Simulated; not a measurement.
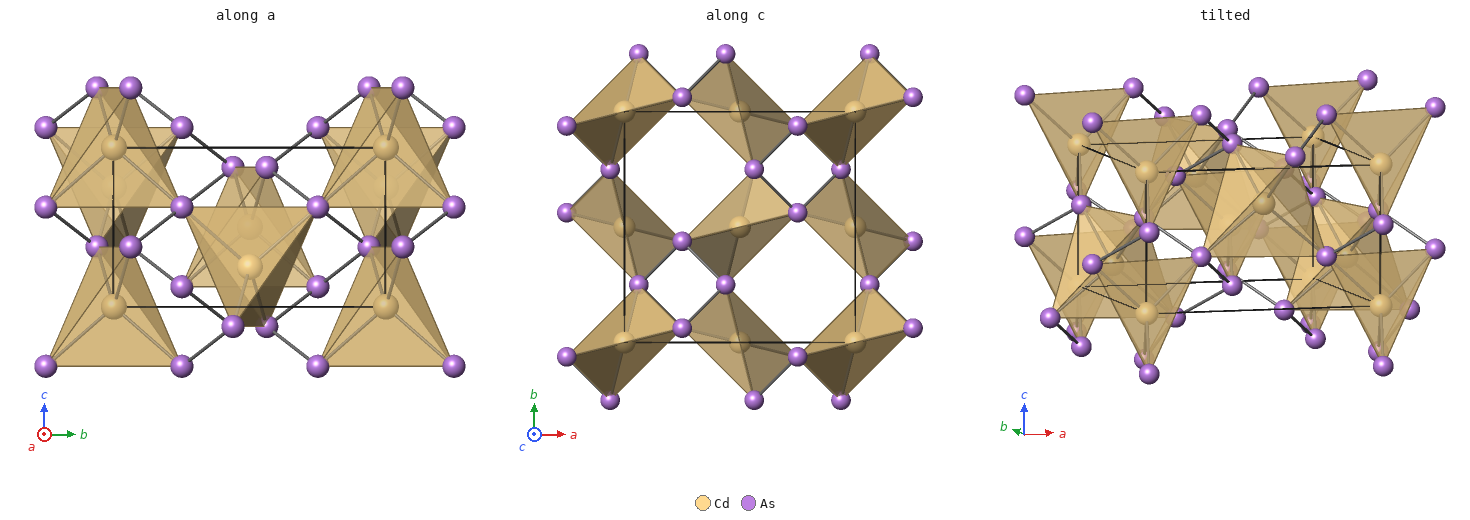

A polyhedral rendering, viewed along the a axis, along the c axis and slightly off an axis. Atoms at the boundary of the conventional unit cell (the box) are drawn once for each face, edge or corner they touch. A few atoms beyond the faces are included.

The composition is CdAs2.

Q: What does the coordination shell of Cd look like?

A: Each Cd has four As.

Q: What does the coordination shell of As look like?

A: Two Cd and two As.

Q: In how many dimensions do the bonds extend?

A: The bonds build a three-dimensional framework.

It derives from a structure listed in the Materials Project. Earlier steps of the study may have refined or changed the cell and positions. A calculation with the program used it as input.

Time and hardware: the r2SCAN single point behind this (6 atoms in its input) needed 22 s of wall time on 2 threads of AMD EPYC 7R13 (Zen 3), with a peak memory of 0.97 GiB. The host was shared with other jobs. The program was a development build.
